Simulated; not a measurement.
The cell of GeSe2 in space group I-42d. Origin of the cell: the input geometry of an electronic-structure calculation (not necessarily at equilibrium).

```cif
data_structure
_symmetry_space_group_name_H-M 'I-42d'
_symmetry_Int_Tables_number 122
_cell_length_a 6.0424
_cell_length_b 6.0424
_cell_length_c 9.7028
_cell_angle_alpha 90.000
_cell_angle_beta 90.000
_cell_angle_gamma 90.000
_cell_volume 354.26
loop_
_atom_site_label
_atom_site_type_symbol
_atom_site_symmetry_multiplicity
_atom_site_Wyckoff_symbol
_atom_site_fract_x
_atom_site_fract_y
_atom_site_fract_z
_atom_site_occupancy
Ge1 Ge 4 a 0.00000 0.50000 0.25000 1
Se1 Se 8 d 0.25000 0.26503 0.37500 1
```

At each point the valence sum V of a Li+ ion is computed from the anions within 5 Å (s = exp((R0 − d)/b), R0 fitted to published crystal structures with b = 0.37 Å; R0: Li+–Se 2.032 Å). Points too close to the other cations are excluded (2.0 Å from Ge). Li+ is a guest here, not part of the formula. This is an empirical screen for pathways, not an energy calculation.

### Along which directions could Li+ move by this screen?

From a mismatch of about 0.25 v.u. the regions form a three-dimensional network. These are grid estimates, good to about 0.1 v.u.

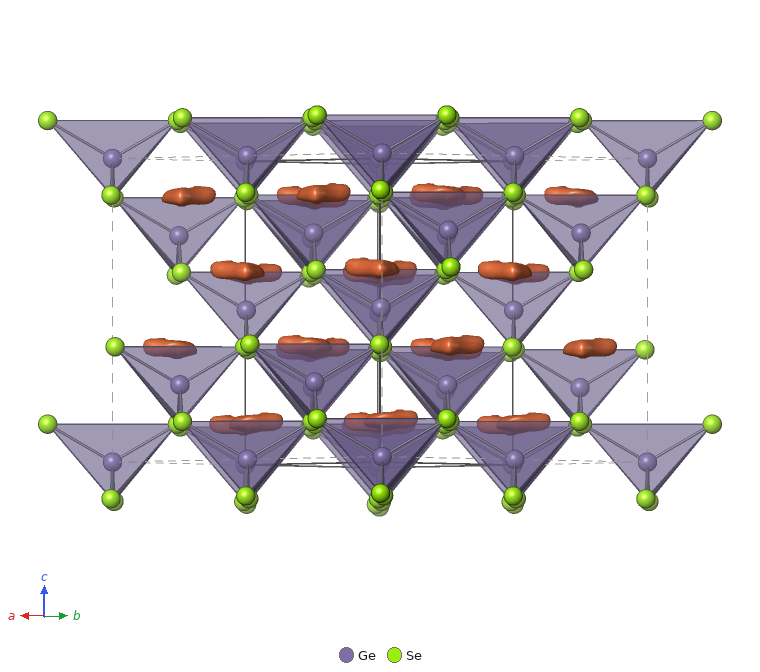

Bond-valence mismatch map for Li+ in GeSe$_{2}$ (I-42d, No. 122): the orange surface encloses the points where |V − 1| < 0.1 v.u. (2×2×1 cells, view from a free direction). Pale faces close the region where the drawn box cuts it.

Time and hardware: a run of the PBE single point behind this (30 atoms in its input) took 19 s on 4 threads of Arm Neoverse V1, with a peak memory of 4 GiB. The command was `dft run input.yaml --threads 4 --pin off --max-ram 10240MiB --backend cpu --events-out ev --progress --plain --runs-dir out`. The host was shared, so the time is rough. The program was a development build.
